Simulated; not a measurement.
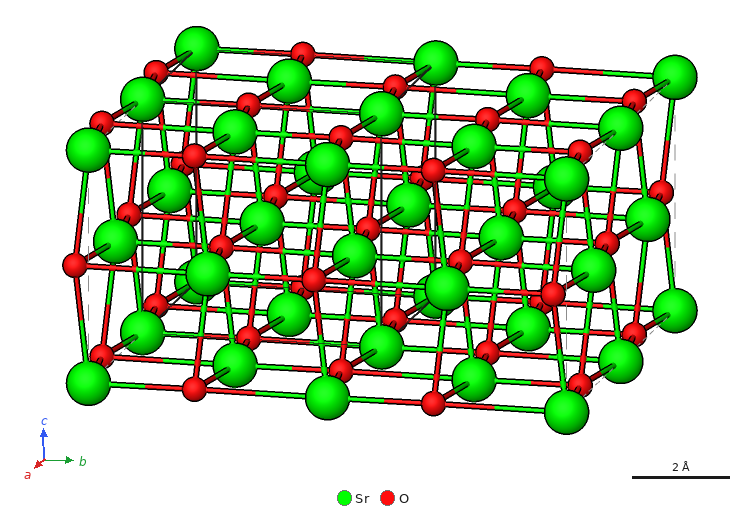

View slightly off an axis, drawn as a ball-and-stick model. A block of 2×2×1 cells is shown, with one drawn cell (a repeat of the simulation cell) in solid outline.

SrO, a = 4.87 Å, b = 5.14 Å, c = 4.95 Å, α = 89.84°, β = 89.98°, γ = 87.39°.

Setup: DFT PBE, scalar-relativistic, plane waves, PAW; a 420 eV plane-wave basis, k-points about 0.28 Å⁻¹ apart, Gaussian smearing of 0.02 eV, no spin polarisation.

Q: What is the electronic character?

A: An insulator at this level, with a gap of 3.51 eV on the k-mesh (the true edges may lie between mesh points, so the gap can be somewhat smaller).

Q: Would the cell expand or shrink if it could?

A: The computed pressure is 16.2 GPa (compressed: it would expand). The stress isn't hydrostatic: its largest component is 19.9 GPa in size.

The cell started as a structure as deposited in the Crystallography Open Database. The cell was then strained or its atoms displaced on purpose. It was the input of a calculation with the program.

At this level of theory the cell isn't at rest (compressed, at 16 GPa and force components up to 0.6 eV/Å), so its distances can differ from those at equilibrium, the more so the softer the solid.

Time and hardware: the PBE single point behind this (2 atoms in its input) took 14 s of wall time on one thread (processor not recorded). The program was a development build.
